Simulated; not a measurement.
InPt$_{3}$: several calculations on one system

Part 1: One mode

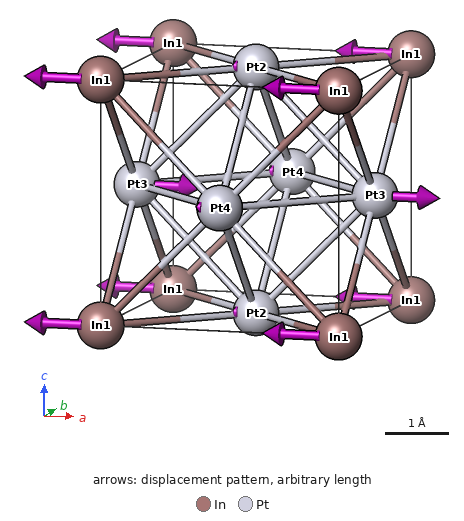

One vibrational mode of crystalline InPt3 at the zone centre. Displacements are drawn as purple arrows; their common scale and sign are arbitrary. A ball-and-stick model of the cell of the calculation, seen slightly off an axis.

Theory: DFT PBEsol, scalar-relativistic, plane waves, PAW.

Input
```yaml
crystal:
  lattice:
    - [3.994966016, 0.0, 0.0]
    - [0.0, 3.994966016, 0.0]
    - [0.0, 0.0, 3.994966016]
  atoms:
    - { symbol: In, position: [0.0, 0.0, 0.0] }
    - { symbol: Pt, position: [0.5, 0.5, 0.0] }
    - { symbol: Pt, position: [0.0, 0.5, 0.5] }
    - { symbol: Pt, position: [0.5, 0.0, 0.5] }
basis:
  ecutwfc: 420
kpoints:
  mp_grid: { grid: [10, 10, 10] }
hamiltonian:
  xc: pbesol
scf:
  occupations: { method: fermi_dirac, width: 0.15 }
output:
  eigenvalues: true
phonons:
  method: dfpt
  eigenvectors: true
```

Command:
```bash
dft run input.yaml --threads 1 --pin off --max-ram 3072MiB --backend cpu --events-out ev --progress --plain --runs-dir out
```

The frequencies depend somewhat on the k-mesh and the smearing.

**Describe the mode and give its frequency.**

This is the T₁u mode (triply degenerate; one member of the set is drawn) at 116 cm⁻¹, optical level 2 of 3, counted from below, infrared-active by symmetry. All motion is along a; the kinetic energy is shared as Pt 54 %, In 46 %. In this calculation the crystal has no gap, so free carriers would screen its infrared response.

Part 2: Softest mode

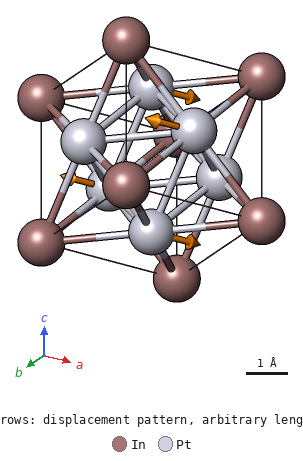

The lowest optical mode of a crystal of InPt3 relaxed at 15 GPa, space group Pm-3m (No. 221), at the zone centre. The orange arrows are the displacements of the atoms (eigenvector over the root of the mass), of arbitrary overall length and sign. Style: ball-and-stick. Shown: the cell of the calculation, from a free direction.

Computed with DFT PBEsol, scalar-relativistic, plane waves, PAW. Set-up: plane-wave cutoff 420 eV; k-point mesh 12 × 12 × 12; occupations fermi dirac; smearing width 0.15 eV; target pressure 15 GPa; no spin polarisation.

The frequencies depend somewhat on the k-mesh and the smearing.

**Is the structure stable against all modes at this point?**

Yes: this softest mode has a real frequency, and so have all others here. That speaks for this wave vector alone: the rest of the zone isn't judged here. This is the T₂u mode (triply degenerate; one member of the set is drawn) at 3.64 THz, the lowest optical level, silent by symmetry (neither infrared- nor Raman-active). The In atoms stay at rest; atoms of one kind move against one another, with no net shift of their sublattice.

Part 3: Softest mode

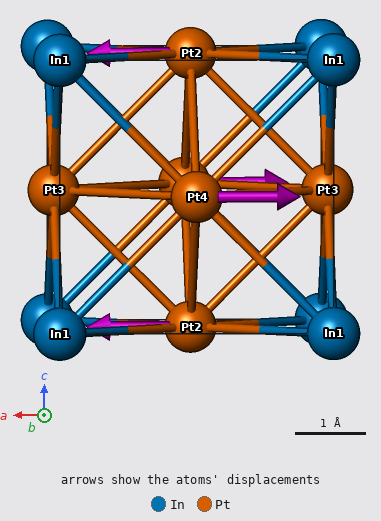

The lowest optical mode of a crystal of InPt$_{3}$ at 0.98 times its rest volume, space group Pm-3m (No. 221), at the zone centre. Displacements are drawn as purple arrows; their common scale and sign are arbitrary. The picture is a ball-and-stick view of the cell of the calculation, seen from a free direction.

All numbers below come from an electronic-structure code, DFT PBEsol, scalar-relativistic, plane waves, PAW.

Input
```yaml
crystal:
  lattice:
    - [3.9681533557, 0.0, 0.0]
    - [0.0, 3.9681533557, 0.0]
    - [0.0, 0.0, 3.9681533557]
  atoms:
    - { symbol: In, position: [0.0, 0.0, 0.0] }
    - { symbol: Pt, position: [0.5, 0.5, 0.0] }
    - { symbol: Pt, position: [0.0, 0.5, 0.5] }
    - { symbol: Pt, position: [0.5, 0.0, 0.5] }
basis:
  ecutwfc: 420
kpoints:
  mp_grid: { grid: [10, 10, 10] }
hamiltonian:
  xc: pbesol
scf:
  occupations: { method: fermi_dirac, width: 0.15 }
output:
  eigenvalues: true
phonons:
  method: dfpt
  eigenvectors: true
```

Run as
```bash
dft run input.yaml --threads 1 --pin off --max-ram 3072MiB --backend cpu --events-out ev --progress --plain --runs-dir out
```

The frequencies depend somewhat on the k-mesh and the smearing.

Question: Is the structure stable against all modes at this point?

Answer: Yes: this softest mode has a real frequency, and so have all others here. That speaks for this wave vector alone: the rest of the zone isn't judged here. This is the T₂u mode (triply degenerate; one member of the set is drawn) at 3.29 THz, the lowest optical level, silent by symmetry (neither infrared- nor Raman-active). The In atoms stay at rest; atoms of one kind move against one another, with no net shift of their sublattice.

Run times: 3 timed runs behind this (PBEsol phonon) took 4.3 to 10 min of wall time each, on one thread of Arm Neoverse V1. The hosts were shared, so the times are rough. The program was a development build.
